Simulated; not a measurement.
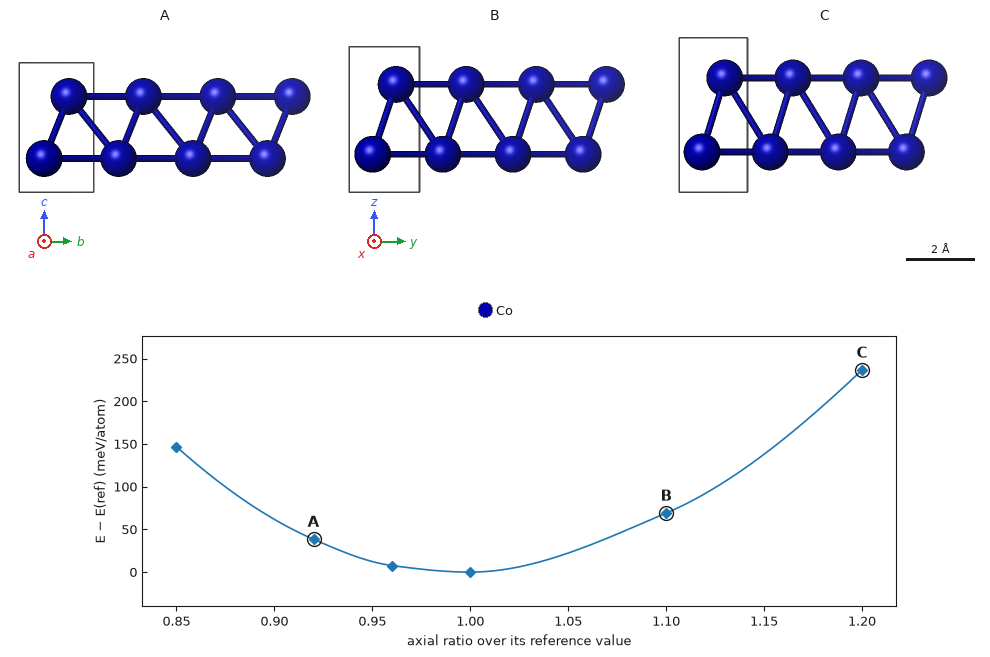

Energy scan for solid Co (P-3m1), in which the ratio of the cell's length along z to its lengths across, counted as 1 for the reference, is changed at fixed volume (a c/a path), with the atoms kept at their fractional coordinates. x, y and z are the Cartesian axes of the input. The lettered frames are marked on the plot. A ball-and-stick model of the cell of the calculation, repeated 4 × 4 × 1 with one cell outlined, seen along the a axis.

Computed with DFT PBE, scalar-relativistic, plane waves, PAW. Settings: plane-wave cutoff 420 eV; k-point mesh 24 × 24 × 14; occupations gaussian; smearing width 0.15 eV; collinear spin. Energies (free energies at the smearing named) are counted from the cell as listed in its source, which wasn't relaxed.

Q: Describe the profile.

A: The lowest computed point lies at the relative ratio 1.00 (0.0 meV/atom). The distortion keeps the space group P-3m1. At the relative ratio 1.20 the cell of the drawing goes a 2.487 → 2.341 Å, b 2.487 → 2.341 Å, c 4.063 → 4.588 Å.

Timing: 6 of the runs behind this (PBE single point; inputs of 2 atoms) needed 43 to 55 s of wall time each (median 49 s), on one thread of Intel Xeon Platinum 8488C (Sapphire Rapids). The hosts were shared, and the program was a development build.
